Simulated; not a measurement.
# Run report: Cu, band-structure calculation

System: Cu (Fm-3m, 1 atom in the cell).
Method: DFT with r2SCAN, PAW plane waves, no spin polarisation.

The structure derives from an entry of the Crystallography Open Database. Figures and captions count atoms from 1; the log counts them from 0 in places.

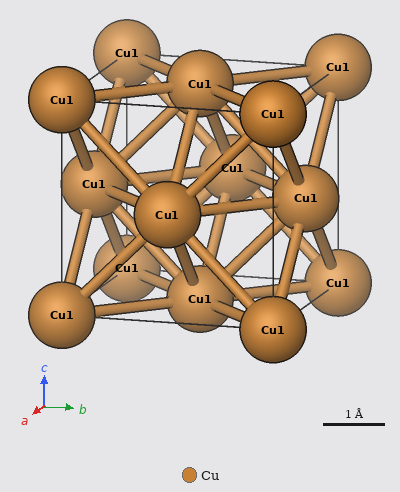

The structure (ball-and-stick view of the cell 4 times as large as that of the calculation, set on its symmetry axes, seen slightly off an axis; atoms are numbered from 1 in the order of the input).

**Key numbers**

| quantity | value |
| --- | --- |
| outcome | converged |
| space group (tolerance 0.01 Å) | Fm-3m (225) |
| electrons treated | 19 |
| free energy | −6631.2087 eV |
| Fermi energy | 15.527 eV |
| pressure | −10.58 GPa |
| electronic character | metal |
| largest force (length of the vector) | under 0.001 eV/Å |
| hardware | 1 thread of an x86-64 CPU, shared host |
| wall time | 4.8 s |
| peak memory | 0.37 GiB |

**Notes**

The cell is under a tension of 10.6 GPa at this level, so it is not at its volume of zero pressure.

**Input file**
```yaml
crystal:
  lattice:
    - [0.0, 1.836768, 1.836768]
    - [1.836768, 0.0, 1.836768]
    - [1.836768, 1.836768, 0.0]
  atoms:
    - { symbol: Cu, position: [0.0, 0.0, 0.0] }
  symmetry: { tolerance: 0.0003 }
kpoints:
  mp_grid: { grid: [16, 16, 16], shift: [0, 0, 0] }
  band_path:
    path:
      - [0.0, 0.0, 0.0]
      - [0.5, 0.0, 0.5]
      - [0.625, 0.25, 0.625]
      - [0.375, 0.375, 0.75]
      - [0.0, 0.0, 0.0]
      - [0.5, 0.5, 0.5]
      - [0.5, 0.25, 0.75]
      - [0.5, 0.0, 0.5]
    npoints: 8
magnetization:
  spin_polarized: false
scf:
  occupations: { method: fermi_dirac }
  lower_state_search: "off"
  max_iter: 200
hamiltonian:
  pseudopotentials: { kind: paw }
  xc: r2scan
basis:
  ecutwfc: 500
  fft_grid_basis: typed
output:
  forces: true
  stress: true
  eigenvalues: true
  bader: true
  populations: true
  elf: true
  write_potential: true
  volumetric_format: npy
  dos:
    e_range: [-12, 8]
    de: 0.05
    projected: { site_lists: { Cu: [Cu] } }
checkpoint:
  read: saved_state
```

Launched with:
```bash
dft run input.yaml --threads 1 --pin off --max-ram 2560MiB --backend cpu --events-out ev --progress --plain --runs-dir out
```

**What the program printed**
```
Engine: dft, x86_64-unknown-linux-gnu
Pseudopotentials: kind: paw
Pseudopotential: Cu, paw, valence charge 19, recommended cutoff 500 eV (meta_gga), Cu.paw
Functional definition: r2SCAN
  parameter k0 = 0.174
  parameter k1 = 0.065
  parameter a1 = 4.9479
  exchange = r2scan_x(k0 = k0, k1 = k1, a1 = a1)
  correlation = r2scan_c
Crystal: 1 atoms, lattice volume = 12.393 Å³
Basis set: ecut = 500 eV, 331 PW (Γ), exchange–correlation on 80×80×80 points (64 copies of the dense FFT grid, shifted against one another)
Bands: 14, of which v1, the nominal top of the filled ones, is band 10 counted from 1 (9 counted from 0)
Symmetry: 48 space group operations
Space group: Fm-3m (ITA 225), of the structure as read, at distance tolerance 6.9e-4 Å
k-points: 145 of 4096
Non-local potential: Cu, projectors of the file, l = 0: 3, l = 1: 2, l = 2: 3, l = 3: 1
PAW form: soft (Blöchl's): semilocal exchange-correlation on the pseudo side does not see the compensation charge
PAW frozen core: Cu, regenerated for the run's functional (the file was generated under x = pbe(κ = 0.804, μ = 0.2195149727645171), c = pbe(β = 0.06672455060314922))
PAW one-centre angular grid: Cu, 590 points (default); XC on 160 Gauss nodes
Initial density: read from a saved state, or passed on in memory by an earlier SCF of this step, an earlier step, the calling program or the single point that the run made first
Initial wavefunctions: pseudopotential atomic-orbital guess
Functional: x = r2scan, c = r2scan; τ floored in thin density (d = 2e-4 eV/Å³)
iter 1 solved again at ethr=5.37e-6 eV; its pass at ethr=3.10e-3 eV (dr2=1.02e-3 eV) is discarded
SCF iter   1: F=-6631.207929 eV  HF=-6631.206969 eV  |F-HF|=9.60e-4  |Δ(HF+E_count)|=         —  Δρ=3.78e-3  dr2=1.01e-3  dr2_τ=3.56e-4  ethr=5.37e-6  ⟨swp⟩=1.5  Hψ=14382  notcnv=0
preconditioner: auto → none  [metal: Δε(μ)=0.049 eV  Ē_g=17.166 eV  σ=0.100 eV  W_gap=0.12  n_scr=0 (ndim 8)  ℏωp=35.0 eV  f_vac=0.000  D(μ)=0.30/eV (n_scr^D=0)]
SCF iter   2: F=-6631.207481 eV  HF=-6631.208996 eV  |F-HF|=1.51e-3  |Δ(HF+E_count)|=   2.03e-3  Δρ=4.42e-3  dr2=1.25e-3  dr2_τ=1.09e-5  ethr=5.32e-6  ⟨swp⟩=2.6  Hψ=4436  notcnv=0
SCF iter   3: F=-6631.208671 eV  HF=-6631.208661 eV  |F-HF|=1.05e-5  |Δ(HF+E_count)|=   3.35e-4  Δρ=9.48e-4  dr2=3.23e-5  dr2_τ=3.09e-6  ethr=5.32e-6  ⟨swp⟩=2.6  Hψ=3342  notcnv=0
SCF iter   4: F=-6631.208704 eV  HF=-6631.208703 eV  |F-HF|=1.17e-6  |Δ(HF+E_count)|=   4.18e-5  Δρ=3.75e-4  dr2=8.81e-6  dr2_τ=1.80e-7  ethr=1.70e-7  ⟨swp⟩=2.0  Hψ=2838  notcnv=0
SCF iter   5: F=-6631.208705 eV  HF=-6631.208703 eV  |F-HF|=1.79e-6  |Δ(HF+E_count)|=   1.52e-7  Δρ=2.86e-4  dr2=6.11e-6  dr2_τ=2.78e-7  ethr=4.63e-8  ⟨swp⟩=2.0  Hψ=2841  notcnv=0
SCF iter   6: F=-6631.208708 eV  HF=-6631.208708 eV  |F-HF|=1.42e-7  |Δ(HF+E_count)|=   4.97e-6  Δρ=9.12e-5  dr2=6.17e-7  dr2_τ=1.67e-8  ethr=3.22e-8  ⟨swp⟩=2.1  Hψ=2714  notcnv=0
SCF iter   7: F=-6631.208708 eV  HF=-6631.208708 eV  |F-HF|=2.63e-8  |Δ(HF+E_count)|=   1.44e-7  Δρ=2.57e-5  dr2=5.00e-8  dr2_τ=6.48e-10  ethr=5.26e-10  ⟨swp⟩=5.1  Hψ=10832  notcnv=0
SCF 1 converged in 7 iterations: F = -6631.208708 eV  dr2 = 5.00e-8
  greatest PAW one-centre occupation: 1.000 electrons in one spin orbital (limit 2), on the Cu atom at site 0 (counted from 0), in its partial waves of l = 0
```

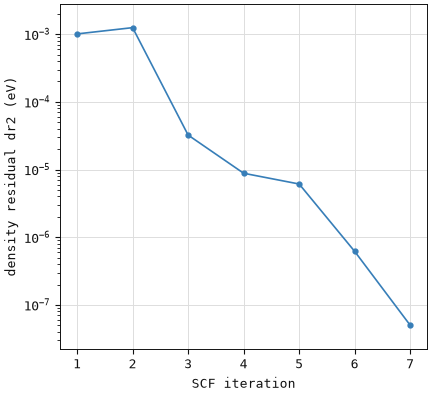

Convergence of the self-consistent field: density residual dr2 against the SCF iteration. The residual falls almost steadily, with no more than small rises.

```
NSCF: frozen V_eff on 57 k-points
SCF converged after 7 iterations
Free energy (F): -6631.208708 eV
Harris-Foulkes:  -6631.208708 eV  (|F-HF|=2.63e-8)
Internal energy: -6631.198913 eV  (E = F + TS)
E sigma→0 (E₀):  -6631.203810 eV
Entropy (-TS):   -0.009795 eV (-9.795 meV/atom)
Fermi energy:    15.526977 eV
--- Per-component energies (eV) ---
  E_band       = -402.792104
  E_kinetic    = 299.066709
  E_local      = -4149.714455  (includes V_loc(G=0)·N_el)
  E_nonlocal   = 396.284126
  E_hartree    = 1829.728123
  E_xc         = -83.186818
  E_vxc        = -123.729697  (∫ρ·V_xc dr)
  E_paw        = -1679.149298  (= ΣΔE_a)
  E_vpaw       = -493.068781  (= ΣTr[D̂ρ^β])
  E_aug_tail   = 0.000127  (compensation charges beyond the density's cutoff)
  E_vtau       = 8.894315  (kinetic-family band-sum trace: ∫τ·v_τ [+ j·A + Jᵃ·Aᵃ] dr)
  E_ewald      = -3243.926319
  E_core_change = -0.301108  (= ΣΔE_core)
  E_smearing   = -0.009795  (= −TS)
  E_closure    = 0.000000  (closes the sum)
  Σ components = -6631.208708   (vs F -6631.208708, Δ=0.00e0)
--- Forces (eV/Å), atoms counted from 1 ---
  atom   1  Cu    -0.00000000     0.00000000    -0.00000000
  max |Σ_I F_I| component: 1.07e-31 eV/Å
--- Stress (GPa, compression-positive) ---
      -10.575681       0.000000       0.000000
        0.000000     -10.575681       0.000000
        0.000000      -0.000000     -10.575681
  P = ⅓ Tr σ = -10.5757 GPa (-105.757 kbar)
--- Band table (eV; the first three rows and the last of 145) ---
  k-point 0: bands = ["-100.7623", "-56.5358", "-56.5358", "-56.5358", "6.2049", "12.5933", "12.5933", "12.5933", "13.3529", "13.3529", "38.5325", "41.0090", "41.0090", "41.0090"]
  k-point 1: bands = ["-100.7619", "-56.5392", "-56.5363", "-56.5363", "6.3482", "12.5642", "12.6190", "12.6190", "13.3430", "13.3430", "37.5574", "39.5661", "40.5415", "40.5415"]
  k-point 2: bands = ["-100.7607", "-56.5491", "-56.5378", "-56.5378", "6.7722", "12.4872", "12.6821", "12.6821", "13.3262", "13.3262", "34.5306", "39.1228", "39.7546", "39.7546"]
  k-point 144: bands = ["-100.7478", "-56.5965", "-56.5965", "-56.5711", "11.4997", "12.0935", "12.0935", "13.3163", "14.0522", "21.8095", "21.8095", "23.8918", "24.4277", "44.1064"]
--- Löwdin populations: 1 site ---
  site symbol       q [e]
     0     Cu     18.8429
  spilling = 0.008270 (of n_electrons = 19.000000)
--- Bader charges: 1 site ---
  site symbol  charge [e]  shift [e]
     0     Cu      0.0000     0.0000
  estimated error of the sums over rays = 2.0e-7 e
```

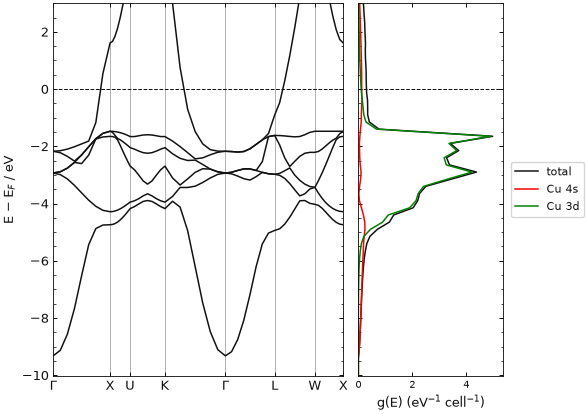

Band structure along Γ–X–U–K–Γ–L–W–X and density of states (projected on Löwdin-orthogonalised atomic shells), with energies from the Fermi level. Bands cross the Fermi level: a metal at this level of theory.

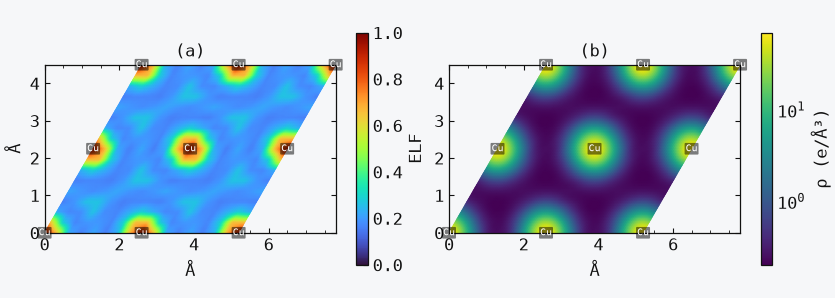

(a) electron localisation function; (b) valence pseudo-density on the plane of lattice vectors 2 and 3 of the input at fractional height 0.000 along vector 1, 2 × 2 cells, interpolated from points about 0.3 Å apart. The plane passes within 0.2 Å of Cu sites. The density in this plane falls to 0.21 e/Å³ at its lowest. The fields are smooth PAW fields, not the true ones close to the nuclei.
